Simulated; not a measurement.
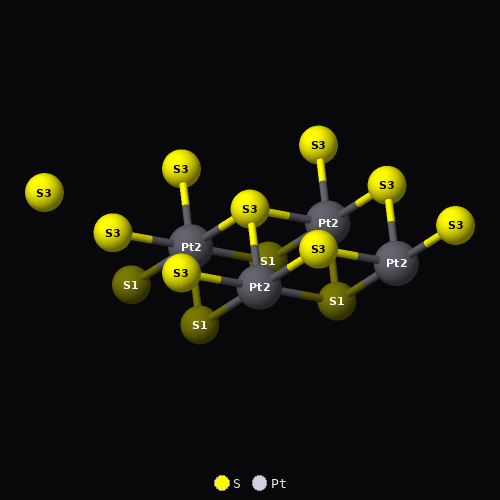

The system is N₂ on a two-dimensional sheet of PtS₂ (1T type) (3 atoms of substrate and one adsorbate in a 1 × 1 cell); the picture shows it without the atoms that are moved over the map. N2 is moved over the surface cell at a fixed height above a rigid substrate; the origin of the map has the adsorbate above S3; the height is held at 3.40 Å. Places are given modulo a cell vector. The map is drawn in real space over the plane of the surface. The scan uses a 6 × 6 grid; 10 points were computed and 26 follow by symmetry. Energies: meV, counted from the lowest grid point. With one adsorbate in each 1 × 1 cell, its nearest image is 3.5 Å away, so neighbouring adsorbates interact. At a fixed height the lowest place need not be the adsorption site. The calculation used an electronic-structure code, DFT PBE+D3(BJ), scalar-relativistic, plane waves, PAW. Settings: cutoff 420 eV, k-mesh 9×9×1, gaussian smearing 0.05 eV, no spin polarisation.

Range: position of N4 along the first surface vector from 0.000 to 0.833; position of N4 along the second surface vector from 0.000 to 0.833.

Question: What landscape does the calculation give?

Answer: The lowest grid point is at a threefold hollow over a second-layer Pt atom, (4/6, 2/6) of the cell vectors. There is a further well near a threefold hollow over a third-layer S atom, (2/6, 4/6) of the cell vectors (1.8 meV above the lowest at that grid point). The highest grid point, the top site over a surface S atom, (0/6, 0/6) of the cell vectors, lies 34.4 meV above the lowest. On the interpolated surface the easiest way out of the lowest well to the well at a threefold hollow over a third-layer S atom, (2/6, 4/6) of the cell vectors passes a barrier of about 3.8 meV.

| second ↓, first → | 0/6 | 1/6 | 2/6 | 3/6 | 4/6 | 5/6 |
| --- | --- | --- | --- | --- | --- | --- |
| 5/6 | 26.1 | 14.8 | 4.5 | 4.5 | 14.8 | 26.1 |
| 4/6 | 10.8 | 4.5 | 1.8 | 4.5 | 10.8 | 14.2 |
| 3/6 | 3.8 | 4.5 | 4.5 | 3.8 | 3.4 | 3.4 |
| 2/6 | 10.8 | 14.8 | 10.8 | 3.4 | 0.0 | 3.4 |
| 1/6 | 26.1 | 26.1 | 14.2 | 3.4 | 3.4 | 14.2 |
| 0/6 | 34.4 | 26.1 | 10.8 | 3.8 | 10.8 | 26.1 |

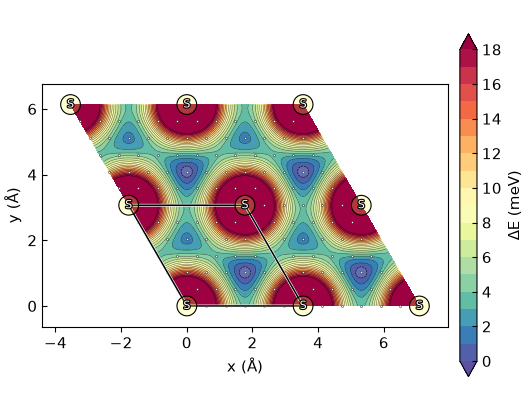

In the figure: filled contours, dots at the grid points, labelled circles for the atoms of the top layer and small ones for the second layer, the outline of one cell of the 2 × 2 shown, one colour for all values above the top of the scale. Between grid points the surface is interpolated.

Time for the 10 points that were run: 3.2 min on 1 thread of Arm Neoverse V2 (shared host).

PAW datasets: the set soft_1.
